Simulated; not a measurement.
System: ZrO$_{2}$.

```yaml
crystal:
  lattice:
    - [3.62107, 0.00000, 0.00000]
    - [0.00000, 3.62107, 0.00000]
    - [0.00000, 0.00000, 5.28246]
  atoms:
    - { symbol: Zr, position: [0.00000, 0.00000, 0.00000] }
    - { symbol: Zr, position: [0.50000, 0.50000, 0.50000] }
    - { symbol: O, position: [0.00000, 0.50000, 0.19279] }
    - { symbol: O, position: [0.00000, 0.50000, 0.69279] }
    - { symbol: O, position: [0.50000, 0.00000, 0.30721] }
    - { symbol: O, position: [0.50000, 0.00000, 0.80721] }
```

Space group P4₂/nmc; computed pressure about −7 GPa in this cell.

Theory: DFT PBEsol, scalar-relativistic, plane waves, PAW.

What can the converged valence pseudo-density and electron localisation function tell about the bonding?

Answer. Zr–O (2.08 Å): ρ is about 0.72 e/Å³ halfway; the ELF peaks at about 0.85 in the valence shell of O, 0.6 Å from its nucleus, and drops to about 0.25 between the two atoms; no shared electron pair shows on this line.
Bader's partition of the density gives Zr +2.59 and O −1.29 e.

Metal or insulator at this level of theory?

Answer. It is gapped, with a Kohn–Sham gap of 4.0 eV at the computed k-points (the band edges may lie off the mesh, which would make the gap smaller).

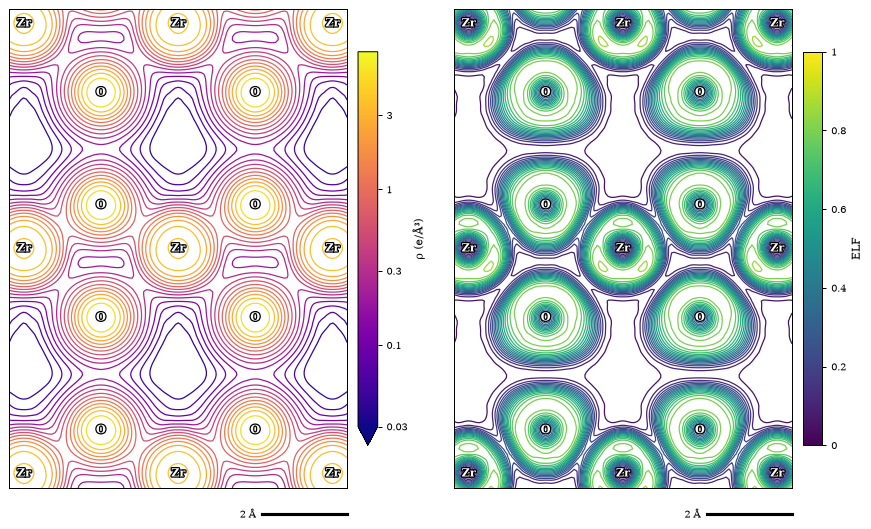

Computed valence pseudo-density and electron localisation function on the (100) plane of the conventional cell, in this order. 

Core electrons are frozen (PAW), and the valence fields are smoothed inside the atomic spheres.

Cost: a run of the PBEsol single point behind this (6 atoms in its input) took 26 s of wall time on 2 threads of Arm Neoverse V2, with a peak memory of 0.45 GiB. Launch command: `dft run input.yaml --threads 2 --pin off --max-ram 5120MiB --backend cpu --events-out ev --progress --plain --runs-dir out`. The host was shared with other jobs. The program was a development build.
